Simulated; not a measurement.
Geometry relaxation, with input and output: Ir

- system: Ir (P6₃/mmc, 2 atoms in the cell)
- method: DFT r2SCAN, scalar-relativistic, plane waves, PAW, no spin polarisation

The structure derives from a Materials Project entry. Figures and captions count atoms from 1; the log counts them from 0 in places.

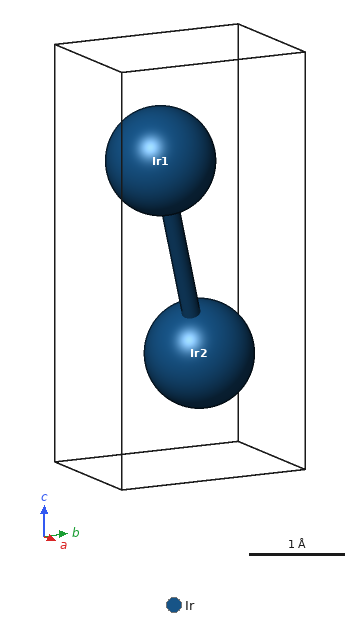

**Figure 1.** The starting structure (ball-and-stick view of the cell of the calculation, seen slightly off an axis; atoms are numbered from 1 in the order of the input). Near neighbours in the crystal (not all of them lie inside the picture): Ir has 12 Ir at 2.71 to 2.73 Å.

### The input
```yaml
crystal:
  lattice:
    - [2.7270385748, 0.0, 0.0]
    - [-1.3635192874, 2.3616846829, 0.0]
    - [0.0, 0.0, 4.4224039805]
  atoms:
    - { symbol: Ir, position: [0.6666666667, 0.3333333333, 0.75] }
    - { symbol: Ir, position: [0.3333333333, 0.6666666667, 0.25] }
basis:
  ecutwfc: 500
kpoints:
  mp_grid: { grid: [18, 18, 10] }
hamiltonian:
  xc: r2scan
scf:
  occupations: { method: gaussian, width: 0.1 }
output:
  forces: true
  stress: true
  eigenvalues: true
  write_density: true
  write_potential: true
  elf: true
  volumetric_format: npy
relax:
  adjacent_minimum: "off"
  f_tol: 0.005
  max_steps: 80
  cell: { stress_tol: 0.05 }
```

Machine: 1 thread of Arm Neoverse V2, 24 GiB of memory available, shared host.

Run as:
```bash
dft run input.yaml --threads 1 --pin off --max-ram 2560MiB --backend cpu --events-out ev --progress --plain --runs-dir out
```

### Output
```
Engine: dft, aarch64-unknown-linux-gnu
Pseudopotentials: kind: paw
Pseudopotential: Ir, paw, valence charge 17, recommended cutoff 500 eV (meta_gga), Ir.paw
Functional definition: r2SCAN
  parameter k0 = 0.174
  parameter k1 = 0.065
  parameter a1 = 4.9479
  exchange = r2scan_x(k0 = k0, k1 = k1, a1 = a1)
  correlation = r2scan_c
Crystal: 2 atoms, lattice volume = 28.482 Å³
Basis set: ecut = 500 eV, 701 PW (Γ), exchange–correlation on 80×80×144 points (64 copies of the dense FFT grid, shifted against one another)
Bands: 21, of which v1, the nominal top of the filled ones, is band 17 counted from 1 (16 counted from 0)
Symmetry: 24 space group operations
Space group: P63/mmc (ITA 194), of the structure as read, at distance tolerance 3.1e-5 Å
k-points: 222 of 3240
Non-local potential: Ir, projectors of the file, l = 0: 3, l = 1: 2, l = 2: 2, l = 3: 1
PAW form: soft (Blöchl's): semilocal exchange-correlation on the pseudo side does not see the compensation charge
PAW frozen core: Ir, regenerated for the run's functional (the file was generated under x = pbe(κ = 0.804, μ = 0.2195149727645171), c = pbe(β = 0.06672455060314922))
PAW one-centre angular grid: Ir, 590 points (default); XC on 160 Gauss nodes
Initial density: superposition of atomic densities (neutral atoms: chi_scale 0, normalization atom), corrected by the library's trained network
Initial wavefunctions: pseudopotential atomic-orbital guess
Functional: x = r2scan, c = r2scan; τ floored in thin density (d = 2e-4 eV/Å³)
SCF iter   1: F=—  HF=-23897.214714 eV  |F-HF|=—  |Δ(HF+E_count)|=         —  Δρ=1.09e-2  dr2=9.24e-3  dr2_τ=5.92e-2  ethr=1.77e-3  ⟨swp⟩=5.2  Hψ=18498  notcnv=0
preconditioner: auto → none  [metal: Δε(μ)=0.016 eV  Ē_g=8.378 eV  σ=0.100 eV  W_gap=0.09  n_scr=8 (ndim 8)  ℏωp=29.5 eV  f_vac=0.000  D(μ)=1.95/eV (n_scr^D=22)  sad-step TF]
SCF iter   2: F=—  HF=-23897.270615 eV  |F-HF|=—  |Δ(HF+E_count)|=   5.59e-2  Δρ=6.60e-3  dr2=3.91e-3  dr2_τ=5.86e-4  ethr=2.72e-5  ⟨swp⟩=2.0  Hψ=8956  notcnv=0  defer=10
SCF iter   3: F=—  HF=-23897.275415 eV  |F-HF|=—  |Δ(HF+E_count)|=   4.80e-3  Δρ=1.42e-3  dr2=5.58e-4  dr2_τ=8.26e-5  ethr=1.15e-5  ⟨swp⟩=2.2  Hψ=7163  notcnv=0  defer=10
SCF iter   4: F=—  HF=-23897.275390 eV  |F-HF|=—  |Δ(HF+E_count)|=   2.47e-5  Δρ=4.14e-4  dr2=3.28e-5  dr2_τ=4.01e-6  ethr=1.64e-6  ⟨swp⟩=2.0  Hψ=6600  notcnv=0  defer=10
SCF iter   5: F=—  HF=-23897.275499 eV  |F-HF|=—  |Δ(HF+E_count)|=   1.09e-4  Δρ=2.46e-4  dr2=1.44e-5  dr2_τ=1.21e-6  ethr=9.64e-8  ⟨swp⟩=2.0  Hψ=6618  notcnv=0  defer=10
SCF iter   6: F=—  HF=-23897.275526 eV  |F-HF|=—  |Δ(HF+E_count)|=   2.75e-5  Δρ=2.86e-5  dr2=1.82e-7  dr2_τ=7.80e-9  ethr=4.24e-8  ⟨swp⟩=2.0  Hψ=6789  notcnv=0  defer=10
SCF iter   7: F=-23897.275527 eV  HF=-23897.275527 eV  |F-HF|=1.23e-8  |Δ(HF+E_count)|=   3.84e-7  Δρ=7.94e-6  dr2=1.43e-8  dr2_τ=8.11e-10  ethr=2.94e-10  ⟨swp⟩=9.7  Hψ=32072  notcnv=0
SCF 1 converged in 7 iterations: F = -23897.275527 eV  dr2 = 1.43e-8
  greatest PAW one-centre occupation: 1.000 electrons in one spin orbital (limit 2), on the Ir atom at site 1 (counted from 0), in its partial waves of l = 0
relax step   1: F+E_penalty+E_count = -23897.27552682 eV  Δ(F+E_penalty+E_count) = +0.000e0 eV  max|allowed force component| = 7.864e-17 eV/Å  Δτ_max = 0.0000 Å  P = +0.546 GPa  Ω = 28.482 Å³  (7 SCF iters, dr2 threshold 1.00e-7 eV, accepted)
Crystal: 2 atoms, lattice volume = 28.606 Å³
Basis set: ecut = 500 eV, 713 PW (Γ), exchange–correlation on 80×80×144 points (64 copies of the dense FFT grid, shifted against one another)
Initial density: handed on by an earlier stage of this run
Initial wavefunctions: those handed on with the density
iter 1 solved again at ethr=7.05e-8 eV; its pass at ethr=3.10e-3 eV (dr2=2.40e-5 eV) is discarded
SCF iter   1: F=—  HF=-23897.273938 eV  |F-HF|=—  |Δ(HF+E_count)|=         —  Δρ=3.60e-4  dr2=2.98e-5  dr2_τ=1.53e-3  ethr=7.05e-8  ⟨swp⟩=3.3  Hψ=25548  notcnv=0
preconditioner: auto → none  [metal: Δε(μ)=0.017 eV  Ē_g=8.317 eV  σ=0.100 eV  W_gap=0.10  n_scr=8 (ndim 8)  ℏωp=29.5 eV  f_vac=0.000  D(μ)=1.94/eV (n_scr^D=22)]
SCF iter   2: F=—  HF=-23897.275244 eV  |F-HF|=—  |Δ(HF+E_count)|=   1.31e-3  Δρ=2.28e-4  dr2=1.17e-5  dr2_τ=4.92e-6  ethr=7.05e-8  ⟨swp⟩=2.0  Hψ=8477  notcnv=0
SCF iter   3: F=—  HF=-23897.275241 eV  |F-HF|=—  |Δ(HF+E_count)|=   3.15e-6  Δρ=1.07e-4  dr2=1.71e-6  dr2_τ=2.46e-7  ethr=3.43e-8  ⟨swp⟩=2.3  Hψ=6899  notcnv=0
SCF iter   4: F=—  HF=-23897.275242 eV  |F-HF|=—  |Δ(HF+E_count)|=   7.62e-7  Δρ=4.11e-5  dr2=4.49e-7  dr2_τ=4.74e-8  ethr=5.02e-9  ⟨swp⟩=2.0  Hψ=7965  notcnv=0
SCF iter   5: F=-23897.275242 eV  HF=-23897.275242 eV  |F-HF|=8.87e-8  |Δ(HF+E_count)|=   8.95e-8  Δρ=2.16e-5  dr2=1.28e-7  dr2_τ=9.44e-9  ethr=5.88e-10  ⟨swp⟩=7.3  Hψ=26077  notcnv=0
SCF 2 converged in 5 iterations: F = -23897.275242 eV  dr2 = 1.28e-7
relax step   2: F+E_penalty+E_count = -23897.27524188 eV  Δ(F+E_penalty+E_count) = +2.849e-4 eV  max|allowed force component| = 7.401e-17 eV/Å  Δτ_max = 0.0000 Å  P = -1.068 GPa  Ω = 28.606 Å³  energy of the carried Pulay correction = -9.163e-5 eV  (5 SCF iters, dr2 threshold 2.00e-7 eV, rejected (line search))
Crystal: 2 atoms, lattice volume = 28.525 Å³
iter 1 solved again at ethr=2.22e-8 eV; its pass at ethr=3.10e-3 eV (dr2=7.54e-6 eV) is discarded
SCF iter   1: F=—  HF=-23897.275054 eV  |F-HF|=—  |Δ(HF+E_count)|=         —  Δρ=1.92e-4  dr2=8.79e-6  dr2_τ=6.28e-4  ethr=2.22e-8  ⟨swp⟩=3.6  Hψ=26152  notcnv=0
preconditioner: auto → none  [metal: Δε(μ)=0.014 eV  Ē_g=8.353 eV  σ=0.100 eV  W_gap=0.08  n_scr=8 (ndim 8)  ℏωp=29.5 eV  f_vac=0.000  D(μ)=1.94/eV (n_scr^D=22)]
SCF iter   2: F=—  HF=-23897.275588 eV  |F-HF|=—  |Δ(HF+E_count)|=   5.34e-4  Δρ=1.34e-4  dr2=4.23e-6  dr2_τ=1.65e-6  ethr=2.22e-8  ⟨swp⟩=2.1  Hψ=8485  notcnv=0
SCF iter   3: F=—  HF=-23897.275585 eV  |F-HF|=—  |Δ(HF+E_count)|=   2.74e-6  Δρ=6.35e-5  dr2=6.86e-7  dr2_τ=1.04e-7  ethr=1.25e-8  ⟨swp⟩=2.4  Hψ=6959  notcnv=0
SCF iter   4: F=—  HF=-23897.275588 eV  |F-HF|=—  |Δ(HF+E_count)|=   2.71e-6  Δρ=2.98e-5  dr2=2.44e-7  dr2_τ=2.64e-8  ethr=2.02e-9  ⟨swp⟩=2.0  Hψ=8013  notcnv=0
SCF iter   5: F=—  HF=-23897.275588 eV  |F-HF|=—  |Δ(HF+E_count)|=   5.67e-8  Δρ=1.55e-5  dr2=6.66e-8  dr2_τ=4.29e-9  ethr=7.18e-10  ⟨swp⟩=2.3  Hψ=6606  notcnv=0
SCF iter   6: F=—  HF=-23897.275588 eV  |F-HF|=—  |Δ(HF+E_count)|=   1.76e-8  Δρ=6.69e-6  dr2=1.23e-8  dr2_τ=9.60e-10  ethr=1.96e-10  ⟨swp⟩=2.3  Hψ=7376  notcnv=0
SCF iter   7: F=—  HF=-23897.275588 eV  |F-HF|=—  |Δ(HF+E_count)|=   3.34e-9  Δρ=2.38e-6  dr2=1.56e-9  dr2_τ=1.46e-10  ethr=3.62e-11  ⟨swp⟩=2.4  Hψ=6964  notcnv=0
SCF iter   8: F=—  HF=-23897.275588 eV  |F-HF|=—  |Δ(HF+E_count)|=  4.18e-10  Δρ=7.40e-7  dr2=1.52e-10  dr2_τ=1.47e-11  ethr=4.58e-12  ⟨swp⟩=2.2  Hψ=6881  notcnv=0
SCF iter   9: F=-23897.275588 eV  HF=-23897.275588 eV  |F-HF|=0.00e0  |Δ(HF+E_count)|=  4.00e-11  Δρ=1.89e-7  dr2=9.79e-12  dr2_τ=9.80e-13  ethr=1.00e-12  ⟨swp⟩=3.9  Hψ=20857  notcnv=0
SCF 3 converged in 9 iterations: F = -23897.275588 eV  dr2 = 9.79e-12
relax step   3: F+E_penalty+E_count = -23897.27558808 eV  Δ(F+E_penalty+E_count) = -6.126e-5 eV  max|allowed force component| = 7.864e-17 eV/Å  Δτ_max = 0.0000 Å  P = -0.015 GPa  Ω = 28.525 Å³  energy of the carried Pulay correction = -3.165e-5 eV  (9 SCF iters, accepted)
Initial wavefunctions: pseudopotential atomic-orbital guess (no wavefunctions were taken with the density)
iter 1 solved again at ethr=7.37e-9 eV; its pass at ethr=3.10e-3 eV (dr2=2.51e-6 eV) is discarded
SCF iter   1: F=—  HF=-23897.275618 eV  |F-HF|=—  |Δ(HF+E_count)|=         —  Δρ=5.29e-6  dr2=1.02e-9  dr2_τ=1.34e-8  ethr=7.37e-9  ⟨swp⟩=4.0  Hψ=33397  notcnv=0
preconditioner: auto → none  [metal: Δε(μ)=0.014 eV  Ē_g=8.350 eV  σ=0.100 eV  W_gap=0.08  n_scr=8 (ndim 8)  ℏωp=29.5 eV  f_vac=0.000  D(μ)=1.94/eV (n_scr^D=22)]
SCF iter   2: F=—  HF=-23897.275618 eV  |F-HF|=—  |Δ(HF+E_count)|=   8.82e-8  Δρ=2.73e-6  dr2=2.77e-10  dr2_τ=3.37e-10  ethr=3.01e-12  ⟨swp⟩=2.9  Hψ=9417  notcnv=0
SCF iter   3: F=—  HF=-23897.275618 eV  |F-HF|=—  |Δ(HF+E_count)|=  2.11e-10  Δρ=6.38e-7  dr2=6.05e-11  dr2_τ=2.48e-11  ethr=1.00e-12  ⟨swp⟩=2.0  Hψ=6613  notcnv=0
SCF iter   4: F=-23897.275618 eV  HF=-23897.275618 eV  |F-HF|=3.64e-12  |Δ(HF+E_count)|=  3.64e-12  Δρ=1.15e-7  dr2=2.71e-12  dr2_τ=4.79e-13  ethr=1.00e-12  ⟨swp⟩=5.5  Hψ=19867  notcnv=0
SCF 4 converged in 4 iterations: F = -23897.275618 eV  dr2 = 2.71e-12
relax step   4: F+E_penalty+E_count = -23897.27561819 eV  Δ(F+E_penalty+E_count) = -3.011e-5 eV  max|allowed force component| = 7.864e-17 eV/Å  Δτ_max = 0.0000 Å  P = -0.014 GPa  Ω = 28.525 Å³  stress off target by 4.23e-2 GPa  SCF on the basis re-selected at this cell (its energy is not comparable with the rows above)  (4 SCF iters)
```

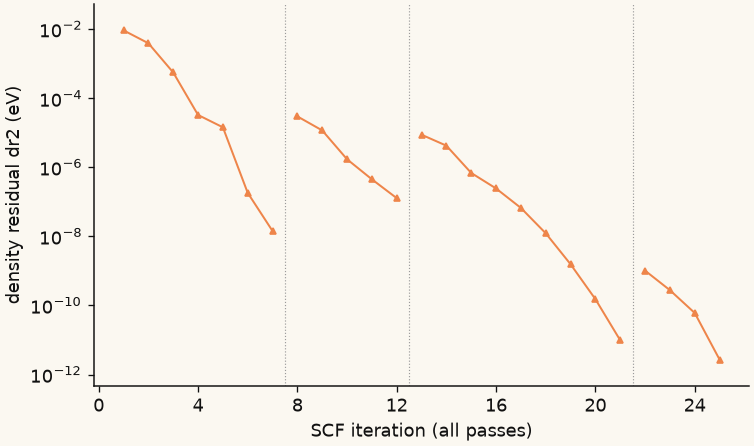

**Figure 2.** Convergence of the self-consistent field: density residual dr2 against the SCF iteration. The dotted lines part the SCF passes of the relaxation: geometry steps, rejected trials and re-solves on a re-selected basis. The passes take 7, 5, 9 and 4 iterations.

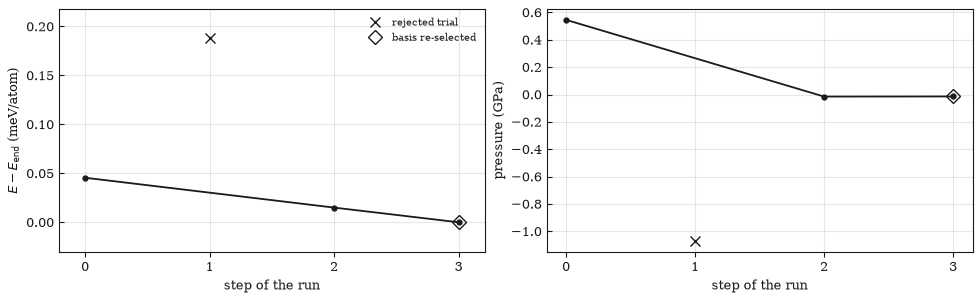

**Figure 3.** Progress of the relaxation, step by step (the first geometry is step 0 here and step 1 in the log). Over 2 geometry steps the energy falls by next to nothing (0.0 meV per atom). All forces vanish by symmetry, so only the cell relaxes. Pressure: 0.55 GPa at the start and −0.01 GPa at the end. The line search rejected the trial step at point 1 (counted from 0) and went back. The atoms keep their places relative to the cell (all moves are under 0.005 Å). The volume changes by +0.2 %, with a = b 2.727 → 2.729 Å (+0.1 %), c stays at 4.422 Å. The space group stays P6_3/mmc (No. 194). A last SCF at the same geometry on a re-selected plane-wave basis shifts the energy by next to nothing (0.0 meV per atom). (Atoms are counted from 1 in the order of the input.)

```
basis re-selected at this cell: Δ(F+E_penalty+E_count) = -3.011e-5 eV, ΔP = +0.001 GPa vs the last step (what re-selecting the basis moved, of the pressure what is left beyond the Pulay correction that the steps carried, after the strain that the cell walked since its last selection, with what the two solves' SCF thresholds leave and, on support functions, any second-order correction that the steps lacked; it is no measure of the basis error at this ecutwfc). This SCF's stress stands 4.23e-2 GPa from its target on what of the cell is left free (relax.cell.stress_tol is 5.00e-2 GPa) and its largest allowed force component is 7.86e-17 eV/Å (relax.f_tol is 5.00e-3 eV/Å): within both
SCF converged after 4 iterations
Free energy (F): -23897.275618 eV
Harris-Foulkes:  -23897.275618 eV  (|F-HF|=3.64e-12)
Internal energy: -23897.265939 eV  (E = F + TS)
E sigma→0 (E₀):  -23897.270779 eV
Entropy (-TS):   -0.009679 eV (-4.840 meV/atom)
Fermi energy:    25.463437 eV
--- Per-component energies (eV) ---
  E_band       = -208.316975
  E_kinetic    = 1247.001655
  E_local      = -2152.288221  (includes V_loc(G=0)·N_el)
  E_nonlocal   = 147.909284
  E_hartree    = 827.011522
  E_xc         = -510.794566
  E_vxc        = -667.009179  (∫ρ·V_xc dr)
  E_paw        = -18499.429961  (= ΣΔE_a)
  E_vpaw       = -479.394957  (= ΣTr[D̂ρ^β])
  E_aug_tail   = -0.000024  (compensation charges beyond the density's cutoff)
  E_vtau       = 41.441340  (kinetic-family band-sum trace: ∫τ·v_τ [+ j·A + Jᵃ·Aᵃ] dr)
  E_ewald      = -4956.041841
  E_core_change = -0.633787  (= ΣΔE_core)
  E_smearing   = -0.009679  (= −TS)
  E_closure    = 0.000000  (closes the sum)
  Σ components = -23897.275618   (vs F -23897.275618, Δ=0.00e0)
--- Forces (eV/Å), atoms counted from 1 ---
  atom   1  Ir     0.00000000    -0.00000000     0.00000000
  atom   2  Ir    -0.00000000     0.00000000     0.00000000
  max |Σ_I F_I| component: 2.78e-17 eV/Å
--- Stress (GPa, compression-positive) ---
       -0.000243      -0.000000       0.000000
        0.000000      -0.000243       0.000000
        0.000000       0.000000      -0.042300
  P = ⅓ Tr σ = -0.0143 GPa (-0.143 kbar)
--- Band table (eV; the first three rows and the last of 222) ---
  k-point 0: bands = ["-69.5780", "-69.5028", "-26.2680", "-25.5368", "-25.5368", "-25.4256", "-25.4149", "-25.4149", "13.8908", "17.0169", "21.3978", "21.4915", "21.4915", "22.1623", "22.1623", "22.9674", "22.9674", "24.7002", "25.7290", "25.7290", "32.8804"]
  k-point 1: bands = ["-69.5762", "-69.5046", "-26.2482", "-25.5338", "-25.5338", "-25.4471", "-25.4179", "-25.4179", "14.0091", "17.0263", "21.3424", "21.4341", "21.4341", "22.1006", "22.1006", "23.1166", "23.1166", "24.2514", "25.7267", "25.7267", "33.4971"]
  k-point 2: bands = ["-69.5709", "-69.5100", "-26.1907", "-25.5252", "-25.5252", "-25.5093", "-25.4266", "-25.4266", "14.3538", "17.0334", "21.1932", "21.3280", "21.3280", "21.9382", "21.9382", "23.2332", "23.4895", "23.4895", "25.6935", "25.6935", "35.0287"]
  k-point 221: bands = ["-69.4881", "-69.4881", "-26.0851", "-26.0851", "-25.9052", "-25.9052", "-25.5773", "-25.5773", "18.9263", "18.9263", "19.8546", "19.8546", "21.1564", "21.1564", "22.9562", "22.9562", "25.7730", "25.7730", "32.8823", "32.8823", "33.6755"]
--- Relaxed structure (3 steps of the walk, 2 accepted, 1 SCFs on fresh bases) ---
  F+E_penalty+E_count = -23897.27561819 eV   max|allowed force component| = 7.864e-17 eV/Å   (the final SCF, on the basis selected at the relaxed cell)
  cell:  # Å, volume = 28.5250 Å³
    - [2.729211648461497, 0.0, 0.0]
    - [-1.3646058242307486, 2.3635666198720613, 0.0]
    - [0.0, 0.0, 4.422017184167498]
  atoms:
    - { symbol: Ir, position: [0.6666666666666667, 0.33333333333333337, 0.75] }
    - { symbol: Ir, position: [0.33333333333333337, 0.6666666666666667, 0.25] }
```

### Trajectory as extended XYZ (Å, eV, eV/Å), 4 frames, from step=1 to step=4
```
2
Lattice="2.7270 0.0000 0.0000 -1.3635 2.3617 0.0000 0.0000 0.0000 4.4224" Properties=species:S:1:pos:R:3:forces:R:3 step=1 energy=-23897.27553 pressure_GPa=0.55
Ir    1.3635    0.7872    3.3168    0.0000   0.0000   0.0000
Ir    0.0000    1.5745    1.1056    0.0000   0.0000   0.0000
2
Lattice="2.7325 0.0000 0.0000 -1.3663 2.3665 0.0000 0.0000 0.0000 4.4238" Properties=species:S:1:pos:R:3:forces:R:3 step=2 energy=-23897.27524 pressure_GPa=-1.07 accepted=F
Ir    1.3663    0.7888    3.3179    0.0000   0.0000   0.0000
Ir    0.0000    1.5776    1.1060    0.0000   0.0000   0.0000
2
Lattice="2.7292 0.0000 0.0000 -1.3646 2.3636 0.0000 0.0000 0.0000 4.4220" Properties=species:S:1:pos:R:3:forces:R:3 step=3 energy=-23897.27559 pressure_GPa=-0.02
Ir    1.3646    0.7879    3.3165    0.0000   0.0000   0.0000
Ir    0.0000    1.5757    1.1055    0.0000   0.0000   0.0000
2
Lattice="2.7292 0.0000 0.0000 -1.3646 2.3636 0.0000 0.0000 0.0000 4.4220" Properties=species:S:1:pos:R:3:forces:R:3 step=4 energy=-23897.27562 pressure_GPa=-0.01
Ir    1.3646    0.7879    3.3165    0.0000   0.0000   0.0000
Ir    0.0000    1.5757    1.1055    0.0000   0.0000   0.0000
```

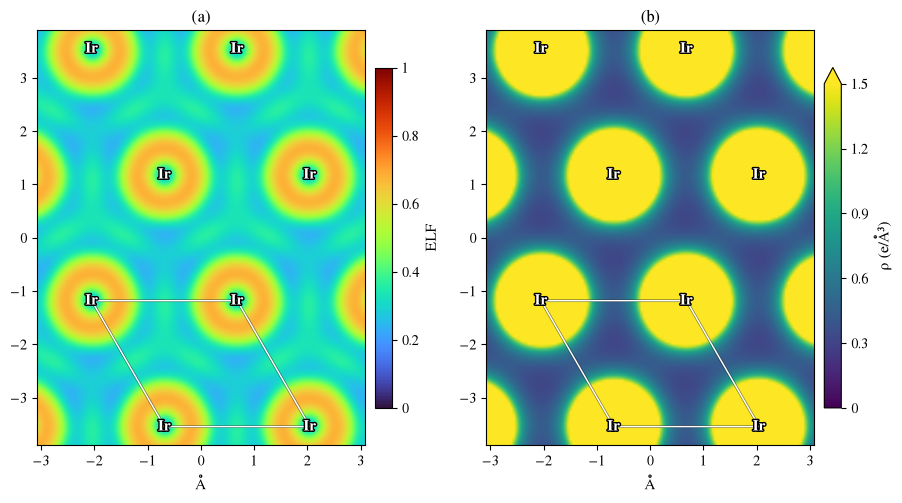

**Figure 4.** (a) electron localisation function; (b) valence pseudo-density on the (001) plane of the conventional cell. The section cuts through Ir sites. Ir–Ir (2.73 Å): ρ is about 0.44 e/Å³ halfway; the ELF is about 0.35 at the midpoint, as expected for metallic bonding. Away from the nuclei the density in this plane falls to 0.32 e/Å³ at its lowest. The strong features right at Ir lie inside the PAW spheres (semicore, d or f shells) and say nothing about bonding. In a PAW calculation such maps are meaningful between the atoms, not at the nuclei.

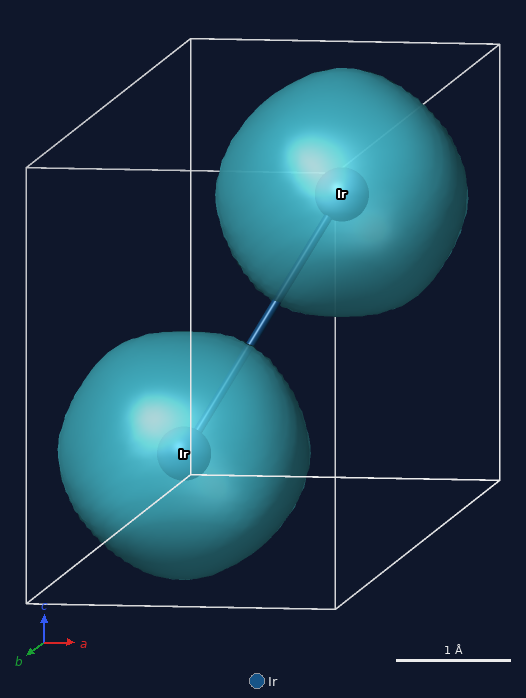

**Figure 5.** Isosurface of the valence electron density at 0.6 e/Å³ (cyan), seen at an oblique angle. Sticks mark near contacts. The outline is the cell set on symmetry axes. At this value the density breaks into separate islands; it holds about 80 % of the electrons treated as valence (semicore included). It is pinched off along the Ir–Ir (2.72 Å) contacts. On the grid the lowest density along these lines, outside the cores, is 0.45 e/Å³ (Ir–Ir, 2.72 Å).

### Key numbers

```csv
quantity,value
outcome,converged
space group (tolerance 0.01 Å),P6₃/mmc (194)
electrons treated,34
free energy,−23897.2756 eV
Fermi energy,25.463 eV
gap on the k-point mesh,none (metallic)
pressure,−0.01 GPa
final volume,28.52 Å³
largest force (length of the vector) at the end,under 0.001 eV/Å
final cell,"a = 2.729 Å, b = 2.729 Å, c = 4.422 Å, α = 90.00°, β = 90.00°, γ = 120.00°"
wall time,55 s
peak memory,0.48 GiB
```

### Remarks

Spin–orbit coupling is left out, which matters for Ir.
